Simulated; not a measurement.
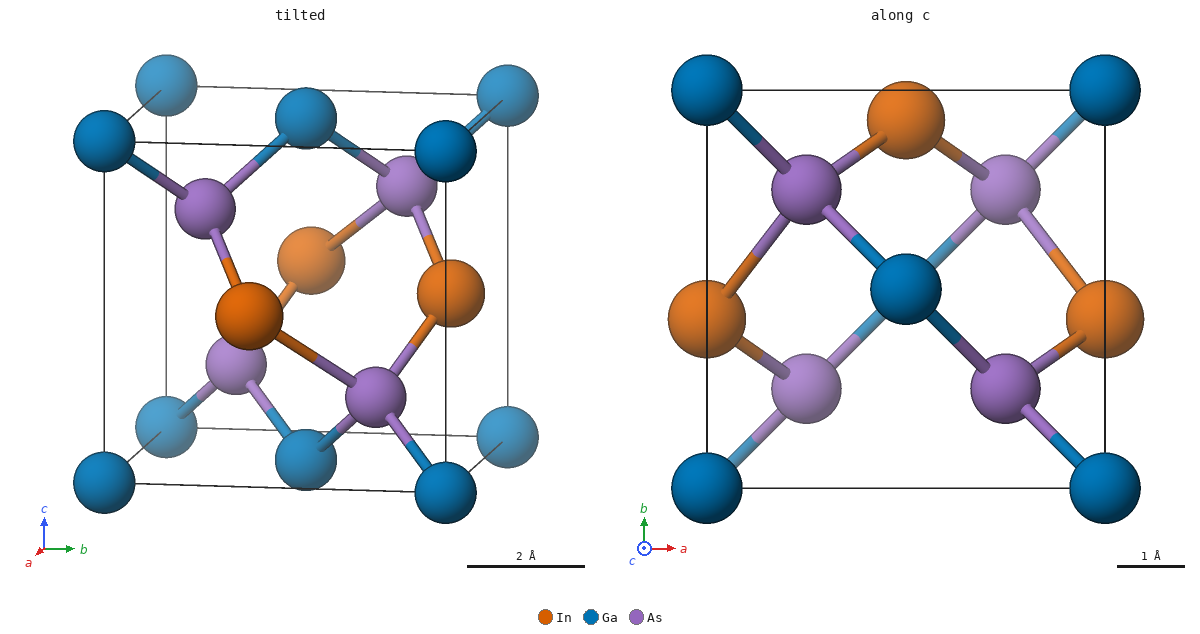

This ball-and-stick model is shown slightly off an axis and along the c axis. The frame is the conventional unit cell; atoms at its boundary are shown with their periodic copies. Cell: a = 5.975 Å, b = 5.975 Å, c = 5.962 Å, α = 90.00°, β = 90.00°, γ = 90.00°.

Give a description of the structure.

The stoichiometry is InGaAs$_{2}$. It belongs to space group C2 (No. 5) and has a base-centred monoclinic lattice. The cell holds 8 atoms (2 In, 2 Ga, 4 As), Z = 2. Each In atom has four As in a distorted tetrahedral arrangement at about 2.4 to 2.9 Å around it. Ga is linked to four As in a tetrahedral arrangement at about 2.5 Å. Each As atom has two In and two Ga in a distorted tetrahedral arrangement (about 2.4 to 2.9 Å to In, 2.5 Å to Ga) around it. The bonds build a three-dimensional framework.

The initial geometry was a structure listed in the Materials Project. The cell was then strained or its atoms displaced on purpose. It went into a calculation with the program.

At this level of theory the run's own cell isn't at rest (force components up to 2.1 eV/Å), so its distances can differ from those at equilibrium, the more so the softer the solid.

The r2SCAN single point behind this (4 atoms in its input) took 22 s on one thread of AMD EPYC 9R45 (Zen 5), with a peak memory of 0.78 GiB. Launch command: `dft run input.yaml --threads 1 --pin off --max-ram 2560MiB --backend cpu --events-out ev --progress --plain --runs-dir out`. The host was shared, and the program was a development build.
